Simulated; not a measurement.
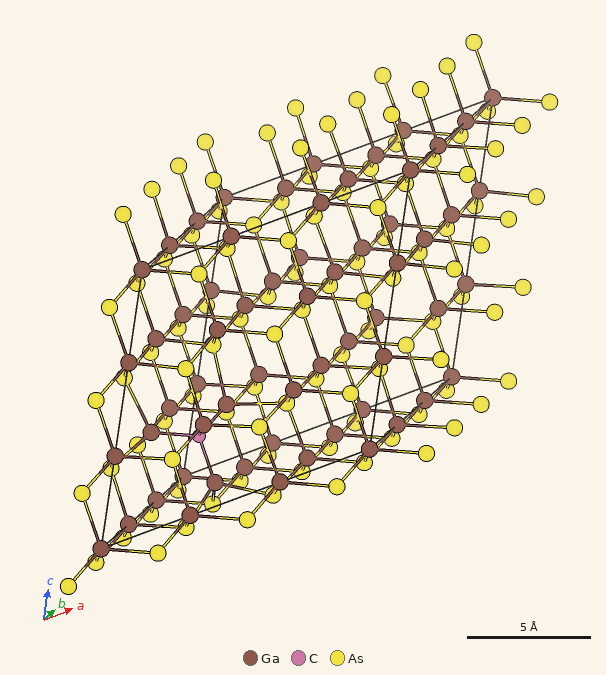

A ball-and-stick rendering, viewed slightly off an axis. The simulation cell is drawn as a box. Some neighbours outside the box are added.

Bond cut-offs: As–Ga up to 3.06 Å, C–Ga up to 2.57 Å (cut-off distances).

The composition is Ga27As26C.

> What does the coordination shell of As look like?

Each As has four Ga in a distorted tetrahedral arrangement at about 2.4 to 2.5 Å.

> What is C bonded to?

Four Ga in a tetrahedral arrangement at about 2.0 Å.

> Describe the connectivity.

The bonds build a three-dimensional framework.

Origin of the cell: a structure listed in the Materials Project, repeated into a supercell with a point defect put in. The atoms were relaxed in a fixed cell with DFT LDA, scalar-relativistic, plane waves, PAW.

The LDA relaxation behind this (54 atoms in its input) took 26 min (wall time) on 8 threads of Intel Xeon at 2.5 GHz (Skylake/Cascade Lake), with a peak memory of 15 GiB. The host was shared, so the time is rough. The program was a development build.
